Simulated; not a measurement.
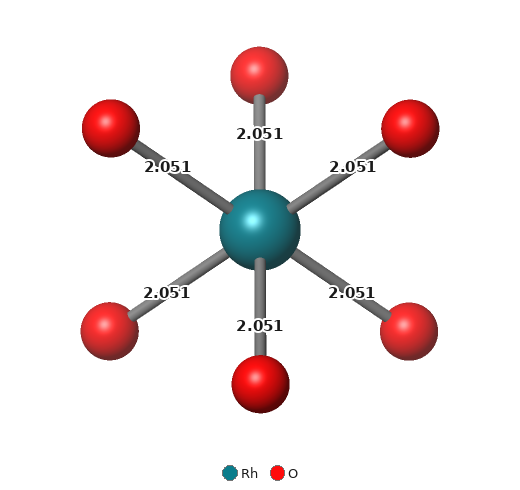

The surroundings of site Rh1 (at 0.667, 0.333, 0.833) in CuRhO2 (R-3m), with bond lengths in Å.

Source of the atomic positions: the geometry relaxed with the program, DFT PBE+D3(BJ), scalar-relativistic, plane waves, PAW.

```xyz
12
Lattice="3.0870 0.0000 0.0000 -1.5435 2.6734 0.0000 0.0000 0.0000 17.1050" Properties=species:S:1:pos:R:3 pbc="T T T"
Cu    0.0000    0.0000    0.0000
Rh    1.5435    0.8911   14.2542
O     0.0000    1.7823   13.2395
O     0.0000    0.0000   15.2688
Cu    1.5435    0.8911    5.7017
Rh    0.0000    1.7823    2.8508
O     0.0000    0.0000    1.8362
O     1.5435    0.8911    3.8655
Cu    0.0000    1.7823   11.4033
Rh    0.0000    0.0000    8.5525
O     1.5435    0.8911    7.5379
O     0.0000    1.7823    9.5671
```

Bond valence s = exp((R0 − d)/b), R0 fitted to published crystal structures with b = 0.37 Å; R0 in Å: Rh3+–O 1.793; Rh4+–O 1.842.

Which oxidation state of Rh do these bonds support?

Answer. With the Rh3+ parameters the computed sum is 6 × 0.498 = 2.99. With the Rh4+ parameters the computed sum is 6 × 0.568 = 3.41. The sum matches its own assumption best for Rh3+, which also balances the formula's charge.

Further R0 (Å): Cu+–O 1.566.

And over the whole structure?

Answer.
```json
{"site": "Cu1", "x, y, z": "0.000, 0.000, 0.000", "formal valence": "+1", "bond-valence sum": "1.02", "difference": "0.02"}
{"site": "Rh1", "x, y, z": "0.667, 0.333, 0.833", "formal valence": "+3", "bond-valence sum": "3.03", "difference": "0.03"}
{"site": "O1", "x, y, z": "0.333, 0.667, 0.774", "formal valence": "−2", "bond-valence sum": "2.02", "difference": "0.02"}
```

These sums include all anions within 5 Å. The global instability index (root mean square of the differences over all atoms) is 0.02 v.u.: little strain. Cells relaxed with PBE tend to have slightly long bonds, which would lower such sums; a cell held at other lengths needn't follow.

Time and hardware: the PBE+D3(BJ) cell relaxation behind this (4 atoms in its input) took 75 s of wall time on one thread of Intel Xeon Platinum 8559C (Emerald Rapids). The command was `dft run input.yaml --threads 1 --pin off --max-ram 2560MiB --backend cpu --events-out ev --progress --plain --runs-dir out`. The host was shared with other jobs. The program was a development build.
